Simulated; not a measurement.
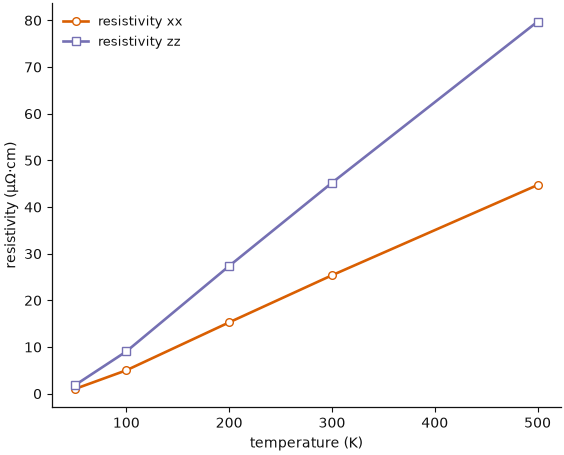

The plot gives the computed resistivity xx and resistivity zz against temperature for BaSi₂, space group P-3m1 (No. 164).

The given structure:
```cif
data_structure
_symmetry_space_group_name_H-M 'P 1'
_symmetry_Int_Tables_number 1
_cell_length_a 4.0679
_cell_length_b 4.0679
_cell_length_c 5.3467
_cell_angle_alpha 90.000
_cell_angle_beta 90.000
_cell_angle_gamma 120.000
_cell_volume 76.62
loop_
_atom_site_label
_atom_site_type_symbol
_atom_site_fract_x
_atom_site_fract_y
_atom_site_fract_z
_atom_site_occupancy
Ba1 Ba 0.00000 0.00000 0.00000 1
Si1 Si 0.33333 0.66667 0.43543 1
Si2 Si 0.66667 0.33333 0.56457 1
```

How it was computed, with an electronic-structure code: plane-wave density functional theory, PAW datasets, Methfessel-Paxton smearing 0.2 eV: resistivity and Hall coefficient from the Boltzmann equation with scattering by harmonic phonons alone, displaced supercell. Level: PBE, no spin polarisation.

PAW set soft_2; wave cutoff 420 eV; k mesh 10×10×6; supercell (2, 2, 2); fine mesh 20×20×12.

Question: How does the resistivity xx vary with temperature?

Answer: It rises from 1.0 μΩ·cm at temperature 50 K to 44.7 μΩ·cm at 500 K.

Question: What does the resistivity zz do across the range?

Answer: It rises from 1.8 μΩ·cm at temperature 50 K to 79.7 μΩ·cm at 500 K.

Note: no spin-orbit coupling, which matters for these elements; not converged in the fine mesh; small supercell, couplings not converged in it.

Time and hardware: the PBE phonon run behind this took 4.1 min of wall time on 8 threads of Arm Neoverse V1, with a peak memory of 3.5 GiB. Launch command: `dft run input.yaml --threads 8 --pin off --max-ram 15360MiB --backend cpu --events-out ev --progress --plain --runs-dir out`. The host was shared, so the time is rough. The program was a development build.
